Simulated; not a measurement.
System: Ru.

How it was computed, with an electronic-structure code: structures of one element relaxed from several starts, energies per atom over the lowest found; plane waves with PAW datasets, scalar-relativistic, 0 K, zero pressure, differences under 4 meV/atom not resolved, mostly without spin and no moment found where it was tried; k meshes differ from cell to cell, which blurs steps of a few meV. Level: r2SCAN.

- wave cutoff: 500 eV

The lowest cell of each common structure type is shown, the nine lowest types at most, among those that were run; symmetric cells are held by their symmetry and may be saddle points.

Describe the result: the energies of relaxed structures above the lowest found. The cases: A15; fcc; simple hexagonal; dhcp; bcc; 9R (Sm type); omega; beta-tin; hcp.

The lowest is hcp; among the types shown, next comes 9R (Sm type), from 41.9 meV/atom up. In rising order: hcp (0.0); 9R (Sm type) (41.9); dhcp (86.9); fcc (121.0); omega (266.6); A15 (408.4); bcc (657.3); simple hexagonal (883.0); beta-tin (932.8), in meV/atom.

| structure | energy above the lowest (meV/atom) | volume per atom (Å³) |
| --- | --- | --- |
| A15 | 408.4 | 13.92 |
| fcc | 121.0 | 13.55 |
| simple hexagonal | 883.0 | 14.74 |
| dhcp | 86.9 | 13.54 |
| bcc | 657.3 | 13.93 |
| 9R (Sm type) | 41.9 | 13.53 |
| omega | 266.6 | 13.82 |
| beta-tin | 932.8 | 15.21 |
| hcp | 0.0 | 13.49 |

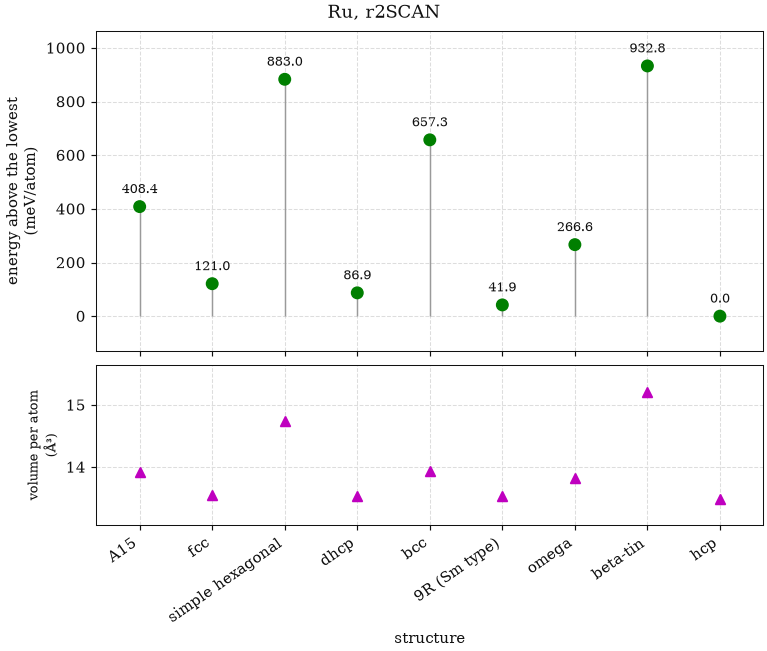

Keep in mind: the lowest cell of this level need not be the phase observed; 2 cells of other types, from 412 meV/atom up, lie in this range and aren't shown.

Cost: 16 timed runs behind this (r2SCAN cell relaxation) took 7.8 s to 4.2 min of wall time each (median 2.1 min), on 1 to 4 threads of Intel Xeon Platinum 8488C (Sapphire Rapids), where recorded. Some hosts were shared with other jobs. The program was a development build.
